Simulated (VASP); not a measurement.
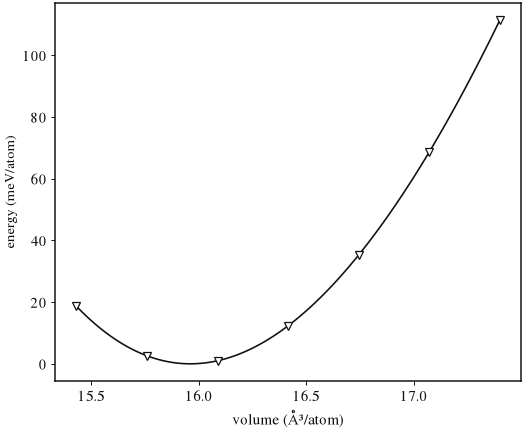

The picture above shows the energy against volume.

Calculation (VASP 6.6.1): plane-wave DFT, no spin polarisation; energies at scaled volumes of the given cell, shape and fractions fixed, counted from the fit's minimum, third-order Birch-Murnaghan fit. Level: PBEsol.

**For which of these solids was it computed?**
A. TiPd, Pm-3m (No. 221)
B. Cu₃Pd, Pm-3m (No. 221)
C. W, Pm-3n (No. 223)

C, W: energy from 1 meV/atom to 111 meV/atom, V0 15.96 Å³/atom, B0 320 GPa. The others give: TiPd, energy from 0.12 meV/atom to 79.12 meV/atom, V0 15.38 Å³/atom, B0 170 GPa; Cu₃Pd, energy from 0.15 meV/atom to 42.59 meV/atom, V0 12.25 Å³/atom, B0 175 GPa.

Cost: 23 timed runs behind this (inputs of 2 to 8 atoms) took 13 s to 6.5 min of wall time each (median 34 s), on 1 to 2 MPI ranks of Intel Xeon Platinum 8259CL (Skylake/Cascade Lake). The hosts were shared, so the times are rough.
